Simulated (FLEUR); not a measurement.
**A series of single points on PdTe₂**

System: PdTe₂ (P-3m1, 3 atoms in the cell).
Method: Kohn-Sham DFT of a periodic cell, PBEsol, all-electron, no spin polarisation (FLEUR MaX-R8.1 (later development tree)).

The 7 runs differ only in the geometry, by an even scaling of the cell at fixed fractional positions. The structure derives from an entry of the Crystallography Open Database.

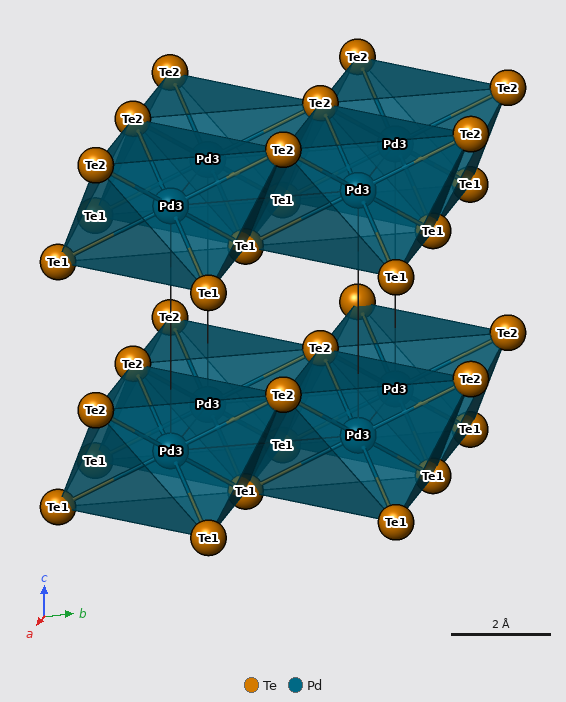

Figure 1. The structure of run 4 (polyhedral view of the cell of the calculation, seen slightly off an axis; polyhedra are completed across the faces of the cell; atoms are numbered from 1 in the order of the input). An atom can appear more than once, as a periodic image.

## Input of run 4
```
<?xml version="1.0" encoding="UTF-8" standalone="no"?>
<fleurInput fleurInputVersion="0.39">
   <comment>
      Te2Pd                                                                                               
   </comment>
   <calculationSetup>
      <cutoffs Kmax="4.58" Gmax="14.2" GmaxXC="14.2" numbands="0"/>
      <scfLoop itmax="60" minDistance="0.00001" maxIterBroyd="15" imix="Anderson" alpha="0.05" precondParam="0.0" spinf="2.0" sdNocoIR="T"/>
      <coreElectrons ctail="T" frcor="F" kcrel="0" coretail_lmax="0"/>
      <xcFunctional name="PBEs" relativisticCorrections="F"/>
      <magnetism jspins="1"/>
      <soc l_soc="F" theta="0.0" phi="0.0" spav="F"/>
      <expertModes spex="0" secvar="F"/>
      <geometryOptimization l_f="F" forcealpha="1.0" forcemix="BFGS" epsdisp="0.00001" epsforce="0.00001"/>
      <ldaU l_linMix="F" mixParam="0.05" spinf="1.0"/>
   </calculationSetup>
   <cell>
      <bzIntegration valenceElectrons="62.0" mode="hist" fermiSmearingEnergy="0.00183747">
         <kPointListSelection listName="default-1"/>
         <!-- k-points included here -->
         <xi:include xmlns:xi="http://www.w3.org/2001/XInclude" href="kpts.xml"> </xi:include>
      </bzIntegration>
      <!-- symmetry operations included here -->
      <xi:include xmlns:xi="http://www.w3.org/2001/XInclude" href="sym.xml"> </xi:include>
      <bulkLattice scale="1.0">
         <bravaisMatrix>
            <row-1>    7.6278795019479002     0.0000000000000000     0.0000000000000000</row-1>
            <row-2>   -3.8139397509739501     6.6059374257390404     0.0000000000000000</row-2>
            <row-3>    0.0000000000000000     0.0000000000000000     9.6871140599245198</row-3>
         </bravaisMatrix>
      </bulkLattice>
   </cell>
   <atomSpecies>
      <species name="Tellurium (Te)" element="Te" atomicNumber="52">
         <mtSphere radius="2.14" gridPoints="731" logIncrement="0.018"/>
         <atomicCutoffs lmax="9" lnonsphr="9"/>
         <electronConfig flipSpins="F">
            <coreConfig>(1s1/2) (2s1/2) (2p1/2) (2p3/2) (3s1/2) (3p1/2) (3p3/2) (4s1/2) (3d3/2) (3d5/2)</coreConfig>
            <valenceConfig>(4p1/2) (4p3/2) (5s1/2) (4d3/2) (4d5/2) (5p1/2) (5p3/2)</valenceConfig>
            <stateOccupation state="(5p1/2)" spinUp="0.666667" spinDown="0.666667"/>
            <stateOccupation state="(5p3/2)" spinUp="1.333333" spinDown="1.333333"/>
         </electronConfig>
         <energyParameters s="5" p="5" d="5" f="4"/>
         <lo type="SCLO" l="1" n="4" eDeriv="0"/>
         <lo type="SCLO" l="1" n="4" eDeriv="1"/>
         <lo type="SCLO" l="2" n="4" eDeriv="0"/>
         <lo type="SCLO" l="2" n="4" eDeriv="1"/>
         <lo type="SCLO" l="0" n="5" eDeriv="2"/>
         <lo type="SCLO" l="3" n="4" eDeriv="2"/>
      </species>
      <species name="Palladium (Pd)" element="Pd" atomicNumber="46">
         <mtSphere radius="2.38" gridPoints="811" logIncrement="0.016"/>
         <atomicCutoffs lmax="10" lnonsphr="10"/>
         <electronConfig flipSpins="F">
            <coreConfig>(1s1/2) (2s1/2) (2p1/2) (2p3/2) (3s1/2) (3p1/2) (3p3/2) (3d3/2) (3d5/2)</coreConfig>
            <valenceConfig>(4s1/2) (4p1/2) (4p3/2) (5s1/2) (4d3/2) (4d5/2)</valenceConfig>
            <stateOccupation state="(5s1/2)" spinUp="0.500000" spinDown="0.500000"/>
            <stateOccupation state="(4d3/2)" spinUp="1.800000" spinDown="1.800000"/>
            <stateOccupation state="(4d5/2)" spinUp="2.700000" spinDown="2.700000"/>
         </electronConfig>
         <energyParameters s="5" p="5" d="4" f="4"/>
         <lo type="SCLO" l="0" n="4" eDeriv="0"/>
         <lo type="SCLO" l="1" n="4" eDeriv="0"/>
         <lo type="SCLO" l="1" n="4" eDeriv="1"/>
         <lo type="SCLO" l="2" n="4" eDeriv="2"/>
         <lo type="SCLO" l="3" n="4" eDeriv="2"/>
      </species>
   </atomSpecies>
   <atomGroups>
      <atomGroup species="Tellurium (Te)">
         <relPos label="                   1">-1.000/3.000 1.000/3.000 -1.000/4.000</relPos>
         <relPos label="                   2">1.000/3.000 -1.000/3.000 1.000/4.000</relPos>
         <force calculate="T" relaxXYZ="TTT"/>
      </atomGroup>
      <atomGroup species="Palladium (Pd)">
         <relPos label="                   3">.0000000000 .0000000000 .0000000000</relPos>
         <force calculate="T" relaxXYZ="TTT"/>
      </atomGroup>
   </atomGroups>
   <output dos="F" band="F" slice="F">
      <checks vchk="F" cdinf="F"/>
      <bandDOS minEnergy="-.5*Htr" maxEnergy="0.5*Htr" sigma="0.015" storeEVData="T"/>
      <vacuumDOS vacdos="F" integ="F" star="F" nstars="0" locx1="0.0" locy1="0.0" locx2="0.0" locy2="0.0" nstm="0" tworkf="0.0"/>
      <unfoldingBand unfoldBand="F" supercellX="1" supercellY="1" supercellZ="1"/>
      <plotting iplot="0" polar="F">
         <plot TwoD="T" vec1="  1.0  0.0  0.0" vec2="  0.0  1.0  0.0" vec3="  0.0  0.0  1.0" zero="  0.0  0.0  0.0" file="plot"/>
      </plotting>
      <chargeDensitySlicing numkpt="0" minEigenval="0.0" maxEigenval="0.0" nnne="0" pallst="F"/>
      <specialOutput eonly="F"/>
      <moessbauerParams electricFieldGradient="T" isomerShift="T" coreHyperfine="T" valenceHyperfine="T"/>
      <magneticCircularDichroism mcd="F" energyLo="-10.0" energyUp="0.0"/>
   </output>
  <!-- We include the file relax.xml here to enable relaxations (see documentation) -->
  <xi:include xmlns:xi="http://www.w3.org/2001/XInclude" href="relax.xml"> <xi:fallback/> </xi:include>
</fleurInput>
```

Command:
```bash
inpgen -f crystal.txt -profile fastHighL; mpirun -n 4 fleur_MPI -pe_per_kpt 1
```

Run 5 has the same physical settings and fractional positions; its lattice vectors (Å) are:
```
   4.063233    0.000000    0.000000
  -2.031616    3.518863    0.000000
   0.000000    0.000000    5.160149
```

## Results, with one run withheld

```csv
run,volume per atom (Å³),"free energy per atom, from the lowest run given (meV)"
1,22.664,56.96
2,23.147,31.50
3,23.629,13.85
4,24.111,3.16
5,24.593,?
6,25.075,0.00
7,25.558,6.22
```

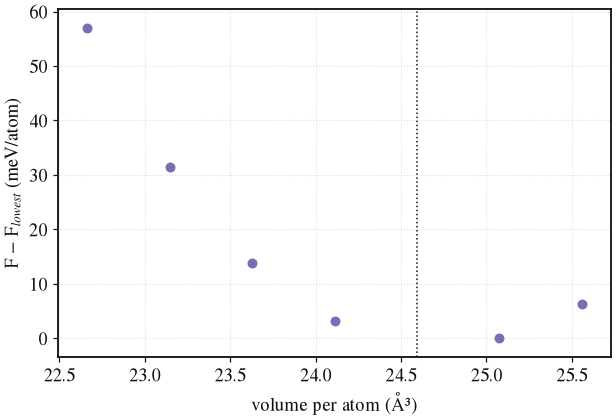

Figure 2. Free energy per atom of the runs given; the dotted line marks run 5.

What should run 5 give?

A cubic polynomial in V^(−2/3) (the Birch–Murnaghan form), fitted to the 6 runs given, misses them by at most 0.02 meV per atom. With x = V^(−2/3) − 0.12020 Å⁻², it reads F = 5.13 + 5547.2 x + 1.1797e+06 x² + 2.7524e+06 x³ (meV per atom). At run 5 it gives −1.22 meV per atom, and the run itself gives −1.20. The fit has its minimum at 24.724 Å³ per atom, where V d²F/dV² gives 92.8 GPa. Cell shape and fractional positions are held, so this is the stiffness under even scaling; the relaxed bulk modulus wasn't computed and can be far lower in a crystal of layers, chains or molecules like this one.

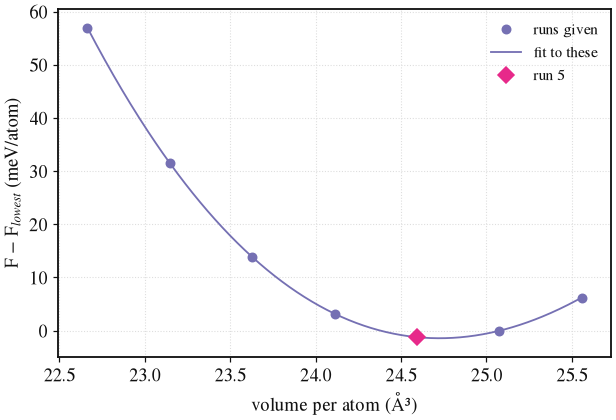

Figure 3. The fit and the withheld run.

## Output (run 5)
```
Welcome to FLEUR        (www.flapw.de)
      MaX-Release 8.1          (www.max-centre.eu)

 ========== k-point set info ==========
 Selected k-point list: default-1
 k-point list type: mesh
 8 x 8 x 5
 Number of k points: 40

 ------------Calculation Setup---------------------------
 Number of MPI-tasks      :            4
 Number of PE/node        :            4
 Number of OMP-threads    :            1
 Using exactly            1  PE per kpt
 Using exactly            1  PE per kpt
 Using exactly            1  PE per kpt
 k-points in parallel     :            4
 pe's per k-point         :            1
 No of k-point loops      :           10
 Using exactly            1  PE per kpt
 Eigenvalue solver        :       lapack
 Number of basis functions:          954
 Approximate size of matrices (H+S) per k-point:         0.014 GB
 --------------------------------------------------------

 Iteration:     1   Distance:       9.27779781 me/bohr^3

 Iteration:     2   Distance:       8.10042358 me/bohr^3

 Iteration:     3   Distance:       4.58145161 me/bohr^3

 Iteration:     4   Distance:       2.25264783 me/bohr^3

 Iteration:     5   Distance:       2.26256778 me/bohr^3

 Iteration:     6   Distance:       0.43537759 me/bohr^3

 Iteration:     7   Distance:       0.55807702 me/bohr^3

 Iteration:     8   Distance:       0.09151278 me/bohr^3

 Iteration:     9   Distance:       0.02925430 me/bohr^3

 Iteration:    10   Distance:       0.02112610 me/bohr^3

 Iteration:    11   Distance:       0.00693846 me/bohr^3

 Iteration:    12   Distance:       0.00336873 me/bohr^3

 Iteration:    13   Distance:       0.00061178 me/bohr^3

 Iteration:    14   Distance:       0.00009247 me/bohr^3

 Iteration:    15   Distance:       0.00008856 me/bohr^3

 Iteration:    16   Distance:       0.00006756 me/bohr^3

 Iteration:    17   Distance:       0.00003063 me/bohr^3

 Iteration:    18   Distance:       0.00000719 me/bohr^3

 ********************************************************************
 Run finished successfully
 Stop message:
   all done
 ********************************************************************
```

Wall time of the runs with 3 atoms in the input: PBEsol single point, 57 s; PBEsol equation of state (6 runs), 56 to 64 s each. They ran on 4 MPI ranks of Arm Neoverse V2. This isn't a like-for-like benchmark. The hosts were shared with other jobs.
